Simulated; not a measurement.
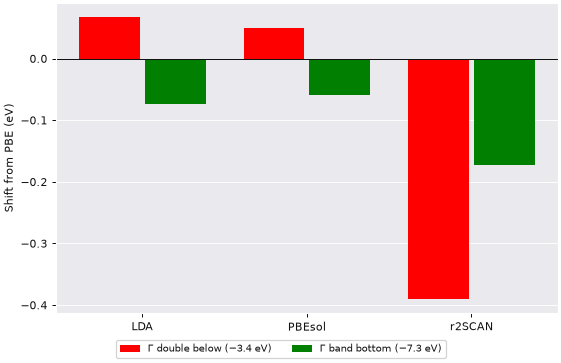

Levels near the Fermi level of bcc Ag, space group Im-3m, 1 atom in the primitive cell (cubic a = 3.311 Å), a metal, by four methods on one cell, as shifts from PBE. Each level is counted from the Fermi level of its run and named by k point, degeneracy (spin aside) and side; the legend gives its PBE energy; the band bottom is the lowest valence level above the core-like shells.

Which method departs most from PBE, and how?

r2SCAN: it moves Γ double below by −0.39 eV and Γ band bottom by −0.17 eV. At these levels the other methods stay within 0.07 eV of PBE.

How does the occupied bandwidth compare?

The Fermi level lies 7.37 eV (LDA), 7.29 eV (PBE), 7.35 eV (PBEsol) and 7.46 eV (r2SCAN) above the band bottom.

| method | Γ double below (eV) | Γ band bottom (eV) |
| --- | --- | --- |
| LDA | −3.37 | −7.37 |
| PBE | −3.43 | −7.29 |
| PBEsol | −3.38 | −7.35 |
| r2SCAN | −3.82 | −7.46 |

Settings. LDA: all-electron LAPW, 11×11×11 k mesh, Fermi-Dirac smearing of 0.05 eV. PBE: all-electron LAPW, 11×11×11 k mesh, Gaussian smearing of 0.02 eV. PBEsol: all-electron LAPW, 11×11×11 k mesh, Fermi-Dirac smearing of 0.05 eV. r2SCAN: all-electron LAPW, 11×11×11 k mesh, Fermi-Dirac smearing of 0.05 eV. No run carries moments or holds spin-orbit coupling.

This isn't the form of Ag at room conditions, which is fcc. The meshes or smearings differ, which moves the Fermi levels.

Wall time of the runs: LDA single point, 3.9 s; PBEsol band structure, 4.2 s; PBE single point, 4.8 s; r2SCAN single point, 5.3 s. They ran on one thread of Arm Neoverse V1 or Arm Neoverse V2. Launch command: `dft run input.yaml --threads 1 --pin off --max-ram 3072MiB --backend cpu --events-out ev --progress --plain --runs-dir out`. Each time covers all that its run computed. The hosts were shared, and the program was a development build.
